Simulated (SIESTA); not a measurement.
**Pt: 7 runs along one coordinate**

System: Pt (Fm-3m, 1 atom in the cell).
Method: Kohn-Sham DFT of a periodic cell, PBE, PseudoDojo 0.4 standard, converted to PSML, no spin polarisation (SIESTA 5.4.2).

The 7 runs differ only in the geometry, by an even scaling of the cell at fixed fractional positions. The structure derives from an entry of the Crystallography Open Database.

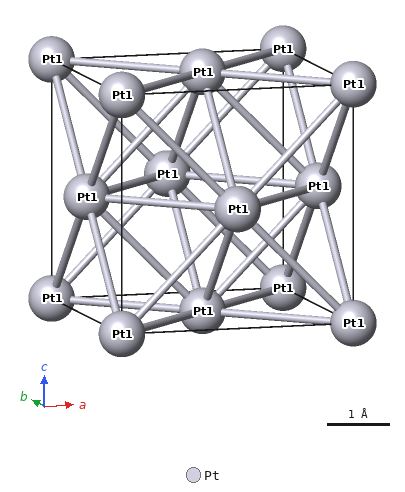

Figure 1. The structure of run 4 (ball-and-stick view of the cell 4 times as large as that of the calculation, set on its symmetry axes, seen slightly off an axis; atoms are numbered from 1 in the order of the input).

### Input of run 4
```
SystemName                      Pt
SystemLabel                     Pt
NumberOfSpecies                 1
NumberOfAtoms                   1
%block ChemicalSpeciesLabel
  1  78 Pt
%endblock ChemicalSpeciesLabel

LatticeConstant                 1.0 Ang
%block LatticeVectors
     0.0000000000     1.9609000000     1.9609000000
     1.9609000000     0.0000000000     1.9609000000
     1.9609000000     1.9609000000     0.0000000000
%endblock LatticeVectors
AtomicCoordinatesFormat         Fractional
%block AtomicCoordinatesAndAtomicSpecies
     0.0000000000     0.0000000000     0.0000000000  1  Pt
%endblock AtomicCoordinatesAndAtomicSpecies

%block kgrid.MonkhorstPack
   12   0   0  0.0
    0  12   0  0.0
    0   0  12  0.0
%endblock kgrid.MonkhorstPack
XC.Functional                   GGA
XC.Authors                      PBE
PAO.BasisSize                   DZ
PAO.EnergyShift                 0.01 Ry
Mesh.Cutoff                     800 Ry
OccupationFunction              FD
ElectronicTemperature           0.05 eV
MaxSCFIterations                120
SCF.MustConverge                false
SCF.Mixer.Method                Pulay
SCF.Mixer.Weight                0.25
SCF.Mixer.History               8
SCF.DM.Tolerance                5.0e-05
SCF.H.Tolerance                 1.0e-03 eV
WriteForces                     true
Charge.Mulliken                 end
```

Command:
```bash
siesta Pt.fdf > Pt.out 2>&1
```

Lattice vectors (Å) and fractional positions of run 4:
```
   0.000000    1.960900    1.960900
   1.960900    0.000000    1.960900
   1.960900    1.960900    0.000000
Pt  0.000000  0.000000  0.000000
```

Run 5 differs from it as follows:
```diff
-     0.0000000000     1.9609000000     1.9609000000
-     1.9609000000     0.0000000000     1.9609000000
-     1.9609000000     1.9609000000     0.0000000000
+     0.0000000000     1.9738864712     1.9738864712
+     1.9738864712     0.0000000000     1.9738864712
+     1.9738864712     1.9738864712     0.0000000000
```

### Results, with one run withheld

| run | volume per atom (Å³) | free energy per atom, from the lowest run given (meV) | pressure (GPa) |
| --- | --- | --- | --- |
| 1 | 14.175 | 20.88 | 13.54 |
| 2 | 14.477 | 2.92 | 5.54 |
| 3 | 14.778 | 0.00 | −2.15 |
| 4 | 15.080 | 9.94 | −8.20 |
| 5 | 15.381 | ? | ? |
| 6 | 15.683 | 60.75 | −18.55 |
| 7 | 15.985 | 99.94 | −23.05 |

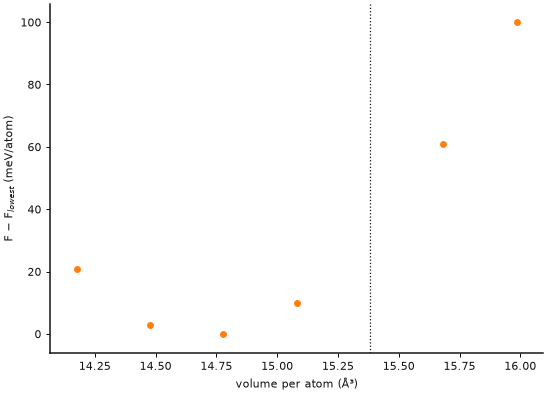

Figure 2. Free energy per atom of the runs given; the dotted line marks run 5.

What should run 5 give?

A cubic polynomial in V^(−2/3) (the Birch–Murnaghan form), fitted to the 6 runs given, misses them by at most 0.22 meV per atom. With x = V^(−2/3) − 0.16436 Å⁻², it reads F = 6.3133 − 5810.6 x + 1.2265e+06 x² + 6.6138e+06 x³ (meV per atom). At run 5 it gives 30.47 meV per atom, and the run itself gives 30.39. The slope of the fit gives a pressure −dF/dV of −13.73 GPa there, and the run prints −13.50 GPa. The two needn't agree exactly: the fit is approximate, and the printed stress carries an error of its own. The fit has its minimum at 14.695 Å³ per atom, where V d²F/dV² gives 343 GPa: the bulk modulus at this level, since symmetry fixes the shape and the positions.

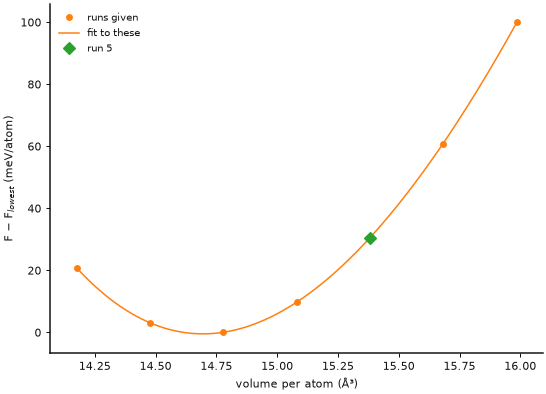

Figure 3. The fit and the withheld run.

### Some lines of the output (run 5)
```
[...]
outcell: Cell volume (Ang**3)        :     15.3814
stepf: Fermi-Dirac step function
siesta: Etot    =     -3550.208806
siesta: FreeEng =     -3550.223220
        iscf     Eharris(eV)        E_KS(eV)     FreeEng(eV)     dDmax    Ef(eV) dHmax(eV)
siesta: E_KS(eV) =            -3551.4427
siesta: E_KS - E_eggbox =     -3551.4427
siesta: Etot    =     -3551.442651
siesta: FreeEng =     -3551.457966
siesta:         Fermi =      -1.544882
siesta: Cell volume =         15.381423 Ang**3
    Orbital volume contribution        =           0.428715 eV
```

Notes: Points of doubt noted for this run: basis without polarisation orbitals; short basis over semicore shells. Spin–orbit coupling is left out, which matters for Pt. With a small basis of atomic orbitals these values can differ much from converged plane-wave results.

Time and hardware: 7 timed runs behind this (PBE single point) needed 6.8 to 8.1 s of wall time each (median 7 s), on one thread of Arm Neoverse V2. The hosts were shared with other jobs.
